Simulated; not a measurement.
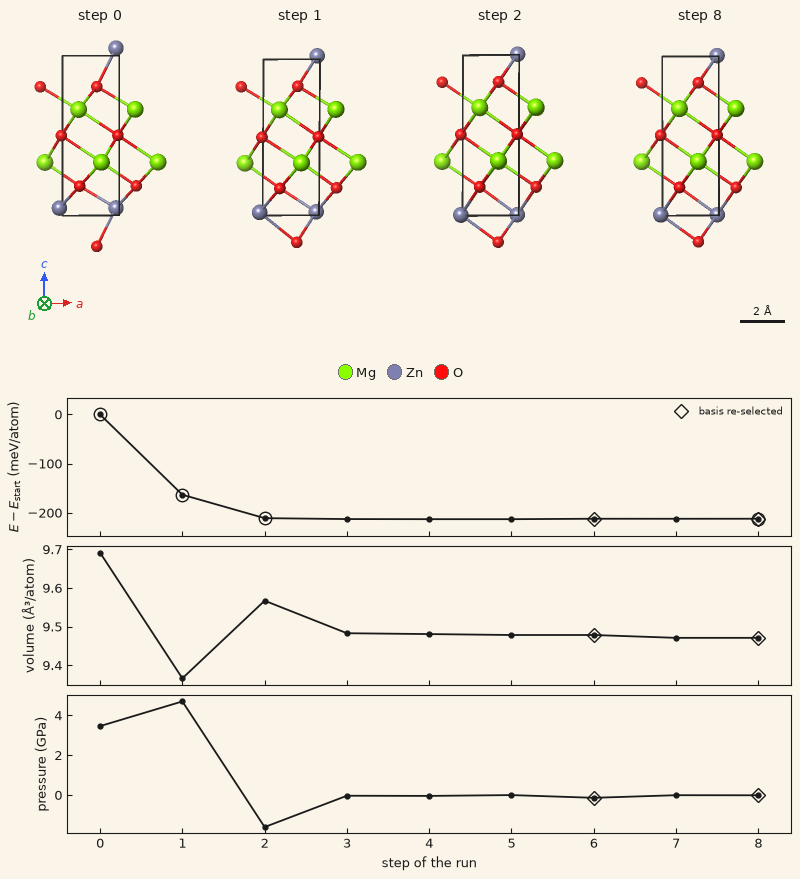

Frames of a relaxation of solid Mg2ZnO3 (built on the database structure type), marked on the history of the run. The picture is a ball-and-stick view of the cell of the calculation, seen along the b axis.

Case: shaken.

Computed with DFT, PBEsol, plane waves, PAW.

The input:
```yaml
crystal:
  lattice:
    - [3.0152306742, -0.0250488422, -0.0016536283]
    - [-1.5293082708, 2.6409353631, 0.0110015759]
    - [-0.0040319453, 0.0286464195, 7.3377059003]
  atoms:
    - { symbol: Mg, position: [0.2850077048, 0.6961036355, 0.6633486236] }
    - { symbol: Mg, position: [0.68921684, 0.3739805235, 0.3329640235] }
    - { symbol: Zn, position: [-0.0546357823, -0.0514610926, 0.0470230364] }
    - { symbol: O, position: [0.3045850671, 0.6858249108, 0.1843915355] }
    - { symbol: O, position: [0.607435256, 0.3690976324, 0.8063560428] }
    - { symbol: O, position: [-0.0198515522, 0.0101529632, 0.5007600343] }
kpoints:
  mp_grid: { grid: [6, 6, 2] }
hamiltonian:
  xc: pbesol
scf:
  occupations: { method: fermi_dirac, width: 0.05 }
relax:
  f_tol: 0.01
  cell: {}
  max_steps: 120
```

Launched with:
```bash
dft run input.yaml --threads 2 --pin off --max-ram 2211MiB --backend cpu --events-out ev --progress --plain --runs-dir out
```

What happens along the run?

Answer. The largest move relative to the cell is that of Zn3, 0.35 Å along [1 3 −2]. By element the largest moves are Zn 0.35 Å, O 0.24 Å, Mg 0.15 Å. The volume changes by −2.3 %, with a 3.015 → 2.997 Å (−0.6 %), b 3.052 → 2.997 Å (−1.8 %), c 7.338 → 7.306 Å (−0.4 %), α 89.6° → 90.0°, γ 120.6° → 120.0°. Near-neighbour distances that change, for instance: Zn3–O5 2.664 → 2.135 Å, Mg2–Zn3 2.578 → 2.990 Å, Zn3–O5 (another image) 2.474 → 2.135 Å, Zn3–O4 1.924 → 2.135 Å. New near contacts form: Zn3–O5 (2.66 → 2.13 Å). Among the angles between lasting bonds that change: O4–Zn3–O5 158.0° → 180.0°, Mg1–O5–Zn3 161.0° → 178.6°, Zn3–O4–Zn3 102.2° → 89.1°. The space group (tolerance 0.01 Å) goes from P1 (No. 1) to P-3m1 (No. 164). After 6 accepted moves (8 points after the start) the energy has fallen by 212 meV per atom. The largest force component goes from 4.7 to 0.00027 eV/Å. The pressure goes from 3.46 to −0.01 GPa. At 2 points the geometry stayed and the basis and grid were re-selected for the new cell (energy shift of 0.9 meV per atom at most each time). Cost: 29 s on 2 threads of Arm Neoverse V1 (shared host), peak memory 0.35 GiB. Energy changes below include the shifts from bases selected anew. From step 0 to 1: Zn3 moves most (0.19 Å), volume −3.4 %, energy −163 meV per atom. From step 1 to 2: Zn3 moves most (0.18 Å), volume +2.1 %, energy −47.7 meV per atom. From step 2 to 8: O5 moves most (0.02 Å), volume −1.0 %, energy −1.2 meV per atom.

```csv
step,"E − E(0), meV/atom","largest force component, eV/Å","pressure, GPa","volume, Å³/atom",note
0,0.00,4.6613,3.46,9.691,
1,-163.16,1.9443,4.70,9.366,
2,-210.82,0.2130,-1.60,9.567,
3,-212.66,0.1339,-0.03,9.483,
4,-212.89,0.0046,-0.04,9.481,
5,-212.90,0.0007,0.00,9.478,
6,-212.02,0.0020,-0.14,9.478,"same geometry, new basis"
7,-212.06,0.0003,-0.01,9.471,
8,-212.01,0.0003,-0.01,9.471,"same geometry, new basis"
```
